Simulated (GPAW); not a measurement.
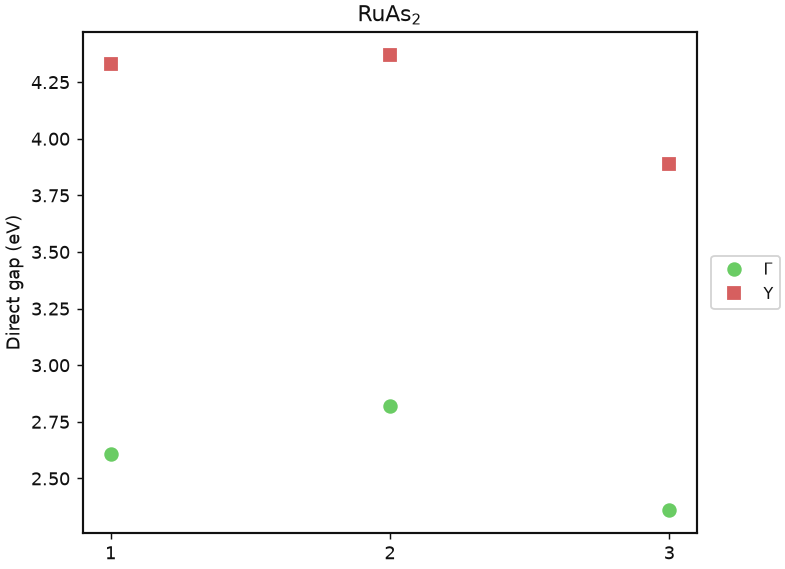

Direct gap at each named k point, by several methods on one cell of RuAs$_{2}$, space group Pnnm (No. 58), 6 atoms in the cell; a = 5.43 Å, b = 6.18 Å, c = 2.97 Å, α = 90.00°, β = 90.00°, γ = 90.00°. All runs are without spin-orbit coupling and carry no moments. In reduced coordinates of the cell that was run, Y is (0.5, 0, 0). The cell is at −4 GPa in LDA. The smallest gap is indirect or lies off these points.

Q: Which column is which method? They are TB-mBJ, LDA and r2SCAN.

A: 1 is r2SCAN; 2 is TB-mBJ; 3 is LDA.

```csv
method,program,Γ (eV),Y (eV)
LDA,GPAW,2.36,3.89
r2SCAN,GPAW,2.61,4.33
TB-mBJ,GPAW,2.82,4.37
```

Q: Does TB-mBJ open these direct gaps by one amount over LDA?

A: The shifts are +0.46 eV at Γ and +0.48 eV at Y, and at points that aren't plotted +0.35 eV (Z) and +0.49 eV (T): over the named points that both runs hold, a spread of 0.14 eV on a mean of 0.45 eV, so one shift describes them only roughly.

Settings. LDA: the program's PAW data sets (release 1.2.1) made for this functional, 4×4×7 k mesh, 450 eV cutoff, Fermi-Dirac smearing of 0.05 eV (GPAW). r2SCAN: GPAW PAW data sets (gpaw-data 1.2.1), 4×3×6 k mesh, 600 eV cutoff, Fermi-Dirac smearing of 0.05 eV (GPAW). TB-mBJ: GPAW PAW data sets for LDA (gpaw-data 1.2.1), 4×4×6 k mesh, 600 eV cutoff, Fermi-Dirac smearing of 0.05 eV (GPAW 26.7.0).

Spin-orbit coupling is left out, which matters for As. LDA, GGA and most meta-GGA functionals understate gaps. r2SCAN and TB-mBJ: the PAW data sets were made with another functional. TB-mBJ: this is a model potential built to give gaps, with no total energy. Over all k points computed the smallest gap is 0.45 eV in LDA (mesh alone), 0.58 eV in r2SCAN and 0.70 eV in TB-mBJ (mesh alone), and a mesh with an odd division can miss a smaller one. In reduced coordinates of the cell that was run, Z is (0, 0.5, 0) and T is (0.5, 0.5, 0).

Wall times with 6 atoms in the input: LDA single point, 64 s; TB-mBJ single point, 6.6 min; r2SCAN band structure, 8.2 min. They ran on one thread of Arm Neoverse V2. Each time covers all that its run computed. The hosts were shared with other jobs, which can slow a run.
